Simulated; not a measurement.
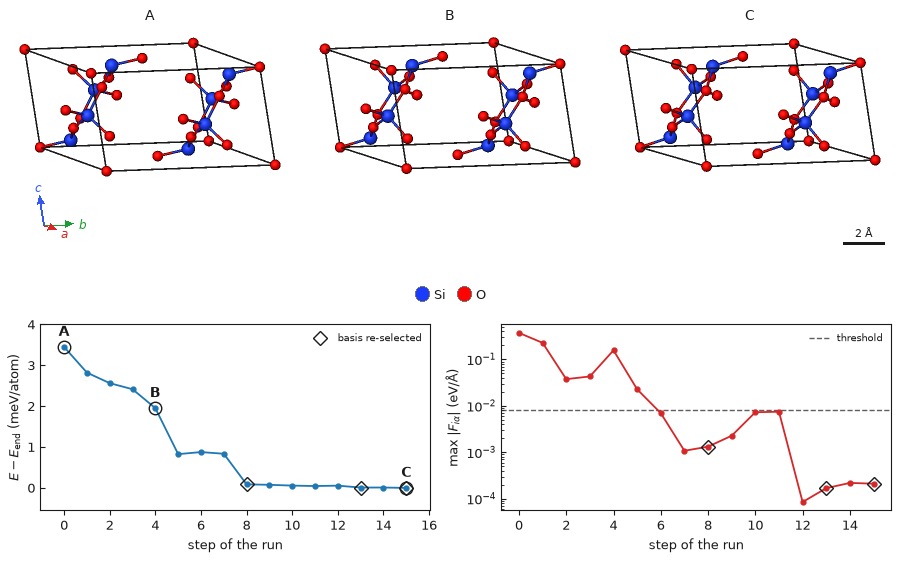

Frames of a relaxation of solid SiO2 (set up in C2/c), marked on the history of the run. Style: ball-and-stick. Shown: the conventional cell (2 times the calculation's cell), slightly off an axis. Lengths and directions refer to the drawn axes.

Case: biaxial strain in the a-b plane of -1.0 %; c and atoms relaxed.

All numbers below come from an electronic-structure code, DFT LDA, scalar-relativistic, plane waves, PAW.

Input file:
```yaml
crystal:
  lattice:
    - [-2.588912804, 4.6904934118, 4.392325835]
    - [2.588912804, -4.6904934118, 4.392325835]
    - [2.6530542847, 4.7258962333, -4.392325835]
  atoms:
    - { symbol: Si, position: [0.9275554424, 0.844101521, 0.0834539215] }
    - { symbol: Si, position: [0.7393524005, 0.155898479, 0.5834539215] }
    - { symbol: Si, position: [0.0724445576, 0.155898479, 0.9165460785] }
    - { symbol: Si, position: [0.2606475995, 0.844101521, 0.4165460785] }
    - { symbol: O, position: [0.1278353228, 0.8778353228, 0.25] }
    - { symbol: O, position: [0.8721646772, 0.1221646772, 0.75] }
    - { symbol: O, position: [0.7902925021, 0.5, 0.7902925021] }
    - { symbol: O, position: [0.2097074979, 0.0, 0.7097074979] }
    - { symbol: O, position: [0.2097074979, 0.5, 0.2097074979] }
    - { symbol: O, position: [0.7902925021, 0.0, 0.2902925021] }
    - { symbol: O, position: [0.0, 0.0, 0.0] }
    - { symbol: O, position: [0.5, 0.0, 0.5] }
basis:
  ecutwfc: 420
kpoints:
  mp_grid: { grid: [6, 6, 6] }
hamiltonian:
  xc: lda
scf:
  occupations: { method: gaussian, width: 0.02 }
output:
  forces: true
  stress: true
  eigenvalues: true
  write_density: true
  write_potential: true
  elf: true
  volumetric_format: npy
relax:
  adjacent_minimum: "off"
  f_tol: 0.008
  max_steps: 40
  cell: { stress_tol: 0.015, fix: [a, b, gamma] }
```

Launched with:
```bash
dft run input.yaml --threads 2 --pin off --max-ram 5120MiB --backend cpu --events-out ev --progress --plain --runs-dir out
```

Q: What happens along the run?

A: After 12 accepted moves (15 points after the start) the energy has fallen by 3.5 meV per atom. Largest force component: 0.37 eV/Å at the start, 0.00021 eV/Å at the end. Pressure: 2.01 GPa at the start and −0.16 GPa at the end. The SCF was repeated 3 times at an unchanged geometry on a basis and grid sized afresh for the cell, which shifted the energy by 0.7 meV per atom at most. The largest moves relative to the cell, 0.32 Å, are those of O7, O8, O9 and O10. O8 goes roughly along [0 −1 2]. Largest moves by element: O 0.32 Å, Si 0.13 Å. Cell: a unchanged at 10.715 Å, b unchanged at 8.785 Å, c 5.242 → 5.177 Å (−1.2 %), β 118.5° → 116.3°. Volume +0.7 %. Near-neighbour distances that change, for instance: Si1–O11 1.579 → 1.594 Å, Si1–O10 1.597 → 1.605 Å. Among the angles between lasting bonds that change: Si1–O5–Si4 158.6° → 155.0°, Si1–O7–Si2 150.6° → 148.6°. The space group stays C2/c (No. 15). Energy changes below include the shifts from bases selected anew. From step 0 to 4: O atoms move most (0.23 Å), volume +1.3 %, energy −1.5 meV per atom. From step 4 to 15: O atoms move most (0.10 Å), volume −0.6 %, energy −2.0 meV per atom.

```csv
step,"E − E(0), meV/atom","largest force component, eV/Å","pressure, GPa","volume, Å³/atom",note
0,0.00,0.3722,2.01,18.066,
1,-0.63,0.2272,1.60,18.110,
2,-0.89,0.0375,0.93,18.179,
3,-1.03,0.0429,0.92,18.185,
4,-1.50,0.1567,-0.66,18.302,
5,-2.62,0.0227,0.15,18.174,
6,-2.57,0.0070,-0.07,18.194,
7,-2.61,0.0011,-0.02,18.184,
8,-3.36,0.0013,0.04,18.184,"same geometry, new basis"
9,-3.37,0.0023,-0.12,18.199,
10,-3.39,0.0073,-0.18,18.194,
11,-3.40,0.0075,-0.12,18.192,
12,-3.39,0.0001,-0.15,18.194,
13,-3.44,0.0002,-0.14,18.194,"same geometry, new basis"
14,-3.44,0.0002,-0.16,18.195,
15,-3.45,0.0002,-0.16,18.195,"same geometry, new basis"
```

Cost: the LDA cell relaxation behind this (12 atoms in its input) took 5.7 min (wall time) on 2 threads of Arm Neoverse V2, with a peak memory of 0.75 GiB. The host was shared with other jobs. The program was a development build.
